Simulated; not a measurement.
SrLaNiO4

Space group I4mm; not relaxed (largest force 0.4 eV/Å); the calculation finds a residual pressure of about −4 GPa at this fixed cell; spin-polarised. It comes out metallic at this level (no Hubbard term), which in such compounds can be an artefact. Net moment 1.0 μB in the 7-atom cell of the calculation; other magnetic orders weren't tried. r2SCAN tends to overestimate the moments of metals. The cell comes from a database of computed structures, not from a measurement.

```
Sr La Ni O
1.0
     3.86402    0.00000    0.00000
     0.00000    3.86402    0.00000
     0.00000    0.00000   12.47320
Sr La Ni O
2 2 2 8
Direct
  0.00000 0.00000 0.36013
  0.50000 0.50000 0.86013
  0.50000 0.50000 0.13945
  0.00000 0.00000 0.63945
  0.50000 0.50000 0.49677
  0.00000 0.00000 0.99677
  0.00000 0.00000 0.16322
  0.50000 0.50000 0.66322
  0.50000 0.50000 0.32871
  0.00000 0.00000 0.82871
  0.00000 0.50000 0.00586
  0.50000 0.00000 0.50586
  0.50000 0.00000 0.00586
  0.00000 0.50000 0.50586
```

Level of theory: DFT r2SCAN, scalar-relativistic, plane waves, PAW.

**What will a map of ρ − Σ ρ(atoms) show?**

Ni–O (1.94 Å): Δρ is −0.017 e/Å³ at the midpoint (close to a masked core, so read it with care).
- La–O (2.36 Å): Δρ is +0.02 e/Å³ at the midpoint (close to a masked core, so read it with care).
- O–Sr (2.46 Å): Δρ is +0.006 e/Å³ at the midpoint (close to a masked core, so read it with care).
- Ni–Sr (3.22 Å): Δρ is −0.05 e/Å³ at the midpoint.
- Over the whole cell, outside the masked cores, the largest gain lies at the edge of the masked core of O, and the largest loss lies at the edge of the masked core of Ni.
- In all about 0.29 e an atom is rearranged against the free atoms.
- Bader charges: Sr +1.59, La +2.11, Ni +1.40 and O −1.34 to −1.22 e.

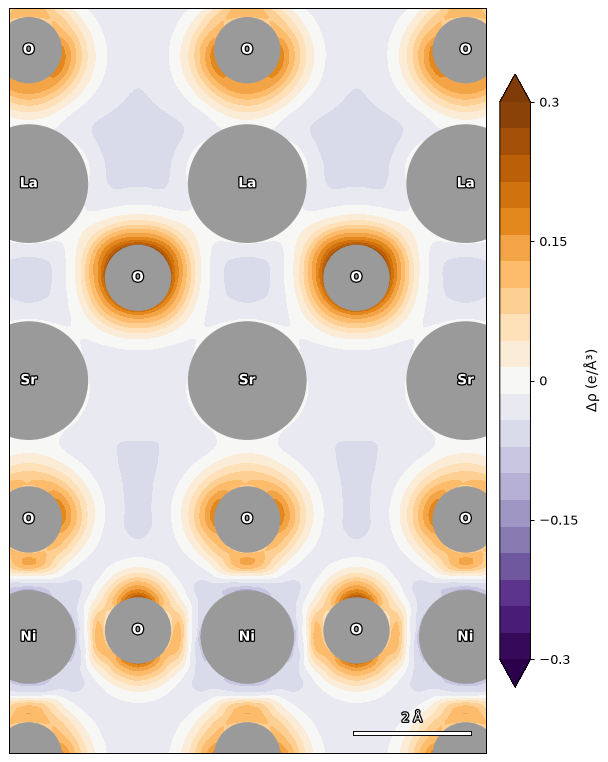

Computed deformation density: a map on the (100) plane of the conventional cell, with grey discs over the atomic cores.

Cores are masked to 1.0 Å (Sr), 1.0 Å (La), 0.8 Å (Ni) and 0.6 Å (O).

In a PAW calculation such maps are meaningful between the atoms, not at the nuclei.

Run time: the run behind this (7 atoms in its input) took 4.3 min of wall time on 2 threads of Arm Neoverse N1, with a peak memory of 0.81 GiB. Launch command: `dft run input.yaml --threads 2 --pin off --max-ram 4096MiB --backend cpu --events-out ev --progress --plain --runs-dir out`. The host was shared with other jobs. The program was a development build.
